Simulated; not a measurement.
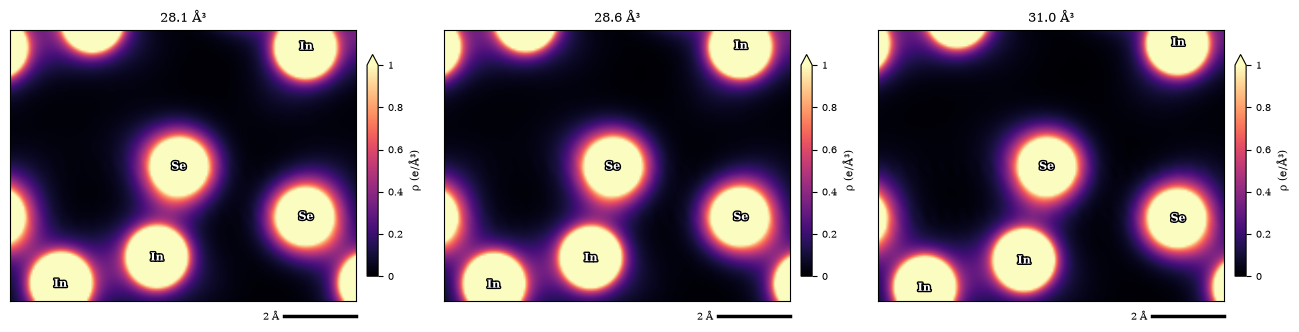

InSe. The valence pseudo-density of cells scaled evenly to different volumes (given per atom above each panel), on the (101̄) plane of each (indices in the axes of the cell below), at one length scale and on one colour scale.

These are results of Kohn-Sham DFT of a periodic cell, PBE, built-in PAW small core, not measurements.

The largest cell:

```cif
data_structure
_symmetry_space_group_name_H-M 'P 1'
_symmetry_Int_Tables_number 1
_cell_length_a 4.0785
_cell_length_b 8.9219
_cell_length_c 4.0785
_cell_angle_alpha 103.213
_cell_angle_beta 60.000
_cell_angle_gamma 103.213
_cell_volume 123.96
loop_
_atom_site_label
_atom_site_type_symbol
_atom_site_fract_x
_atom_site_fract_y
_atom_site_fract_z
_atom_site_occupancy
In1 In 0.88860 0.66580 0.88860 1
In2 In 0.00000 0.00000 0.00000 1
Se1 Se 0.17190 0.51570 0.17190 1
Se2 Se 0.38350 0.15050 0.38350 1
```

| volume (Å³/atom) | In–Se contact in the plane (Å) | ρ at its midpoint (e/Å³) | pressure (GPa) | gap on the mesh (eV) | 
| --- | --- | --- | --- | --- |
| 28.07 | 2.600 | 0.430 | 5.3 | 0.56 | 
| 28.65 | 2.618 | 0.418 | 3.9 | 0.50 | 
| 30.41 | 2.670 | ? | ? | ? | 
| 30.99 | 2.687 | 0.379 | −0.1 | 0.30 | 

What values belong in the row with question marks?

Over the known rows ln ρ falls by 1.44 per Å of In–Se distance (a least-squares line), which gives 0.388 e/Å³ at 2.670 Å; the calculation gives 0.389 e/Å³. For the pressure, a straight line in volume between the neighbouring rows gives 0.9 GPa; the calculation gives 0.7. For the gap on the mesh, a straight line in volume between the neighbouring rows gives 0.35 eV; the calculation gives 0.34.

Cost: 4 timed runs behind this (PBE single point; inputs of 4 atoms) needed 7.4 to 8.4 s of wall time each, on 2 threads of Intel Xeon Platinum 8581C (Emerald Rapids). Launch command: `dft run input.yaml --threads 2 --pin off --max-ram 5120MiB --backend cpu --events-out ev --progress --plain --runs-dir out`. The hosts were shared, so the times are rough. The program was a development build.
